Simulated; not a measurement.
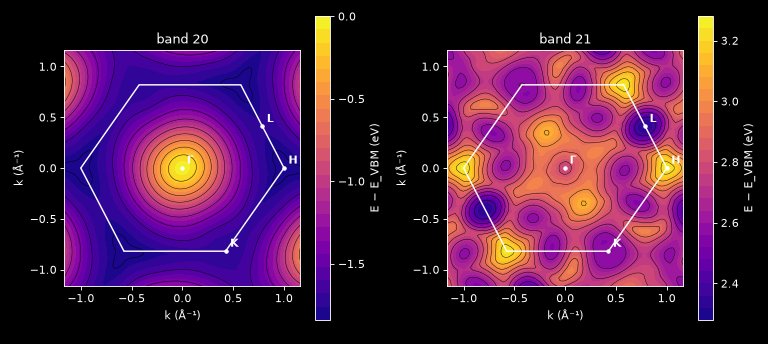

Two bands of Ba2H3I (space group P-3m1, No. 164) over the plane through Γ, H and L: the highest mostly filled and the lowest mostly empty one.

Level of theory: DFT PBE, scalar-relativistic, plane waves, PAW; levels and slopes on a dense k mesh at the converged density. No spin polarisation. The levels come from a k mesh of 24×24×12 points. Unrelaxed database geometry. The cell comes from a database of computed structures, not from a measurement.

**Give both levels and their distance at the named points.**

| point | lower band (eV) | upper band (eV) | distance (eV) |
| --- | --- | --- | --- |
| Γ | −0.04 | 2.77 | 2.80 |
| K | −1.74 | 2.62 | 4.36 |
| H | −1.80 | 3.26 | 5.06 |
| L | −1.75 | 2.31 | 4.06 |

**Where are the band edges of the whole zone?**

The valence band has one maximum at A, principal masses 0.27, 0.27 and 5.23 mₑ; the conduction band has three equivalent minima at L, principal masses 0.34, 0.42 and 1.26 mₑ. The gap is indirect, 2.31 eV at this level of theory (semilocal functionals give gaps that are too small, and can reorder valleys that lie close).

Spin-orbit coupling, left out here, can change the gap, its kind, the place of the band edges and the masses, since the compound holds Ba and I.

The run behind this (6 atoms in its input) took 2.3 min of wall time on 2 threads of Arm Neoverse N1, with a peak memory of 1.3 GiB. Command: `dft run input.yaml --threads 2 --pin off --max-ram 5120MiB --backend cpu --events-out ev --progress --plain --runs-dir out`. The host was shared with other jobs. The program was a development build.
